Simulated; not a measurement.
The coordinates of a crystal:

```cif
data_structure
_symmetry_space_group_name_H-M 'P 1'
_symmetry_Int_Tables_number 1
_cell_length_a 3.5132
_cell_length_b 3.5132
_cell_length_c 16.0590
_cell_angle_alpha 90.000
_cell_angle_beta 90.000
_cell_angle_gamma 120.000
_cell_volume 171.66
loop_
_atom_site_label
_atom_site_type_symbol
_atom_site_fract_x
_atom_site_fract_y
_atom_site_fract_z
_atom_site_occupancy
W1 W 0.00000 0.00000 0.50000 1
Se1 Se 0.33333 0.66667 0.59944 1
Se2 Se 0.33333 0.66667 0.40056 1
```

Before looking at a picture, describe the arrangement of atoms.

The solid is WSe2. It has 3 atoms to the cell (1 W, 2 Se). The W atoms are each bonded to six Se in a trigonal prismatic arrangement at 2.58 Å. The neighbours of Se are three W in a trigonal pyramidal arrangement at 2.58 Å. Some metal-metal contacts may not be counted. The contacts within bonding distance build WSe2 layers parallel to (001).

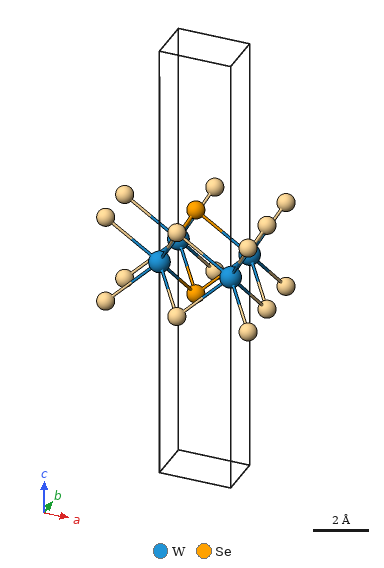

View slightly off an axis, drawn as a ball-and-stick model. Thin lines show the simulation cell, with boundary atoms drawn in all their periodic places. Bonded atoms from the next cells complete the picture, in fainter colours. Colours: tungsten blue, selenium orange.

It goes back to a structure listed in the Materials Project. It was relaxed with the program, DFT r2SCAN, scalar-relativistic, plane waves, PAW under a constraint or pressure on the cell, so some stress remains.

Time and hardware: the r2SCAN cell relaxation behind this (3 atoms in its input) needed 65 s on one thread of Intel Xeon Platinum 8259CL (Skylake/Cascade Lake), with a peak memory of 0.86 GiB. Command: `dft run input.yaml --threads 1 --pin off --max-ram 2560MiB --backend cpu --events-out ev --progress --plain --runs-dir out`. The host was shared with other jobs. The program was a development build.
